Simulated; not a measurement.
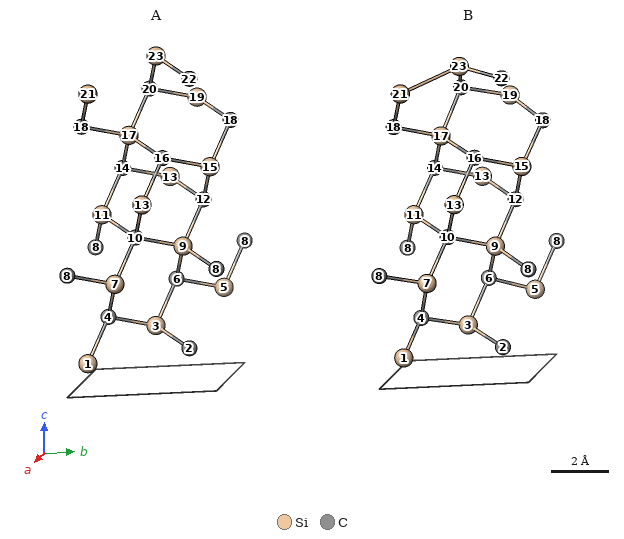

Two geometries of a slab of composition Si$_{12}$C$_{11}$ (cut from the F-43m phase), drawn at one scale. One is the start of a relaxation, the other its converged end. Style: ball-and-stick. Shown: the cell of the calculation, outlined in the plane, without the vacuum (origin shifted), slightly off an axis.

Computed with DFT r2SCAN, scalar-relativistic, plane waves, PAW. Settings: plane-wave cutoff 500 eV; k-point mesh 7 × 6 × 1; occupations gaussian; smearing width 0.05 eV; no spin polarisation; dipole correction; atoms relaxed in a fixed cell; force threshold 0.02 eV/Å; at most 60 steps.

Which geometry has the lower energy?

Answer. Structure B is the relaxed one. Case: (2 1 0) slab, atoms relaxed. The slab is the (2 1 0) face of SiC. The energy falls by 2.184 eV per cell of the calculation in 6 geometry steps. Largest force component: 2.3 eV/Å at the start, 0.0095 eV/Å at the end. The largest moves relative to the structure's centre, 0.53 Å, are those of Si1 and Si23. Si23 goes at 54° to the normal (−c side). By element the largest moves are Si 0.53 Å, C 0.13 Å. The cell doesn't change. Near-neighbour distances that change, for instance: Si1–Si3 3.080 → 2.549 Å, Si19–Si23 3.080 → 2.688 Å, Si17–Si23 3.080 → 2.773 Å, C22–Si23 1.886 → 1.778 Å. Among the angles between lasting bonds that change: Si1–C2–Si3 109.5° → 125.9°, Si17–C20–Si23 109.5° → 93.6°, Si1–C2–Si5 109.5° → 94.7°. Cost: 6.4 min on 2 threads of Intel(R) Xeon(R) 6975P-C (Granite Rapids), with other jobs on the host, peak memory 2.1 GiB.
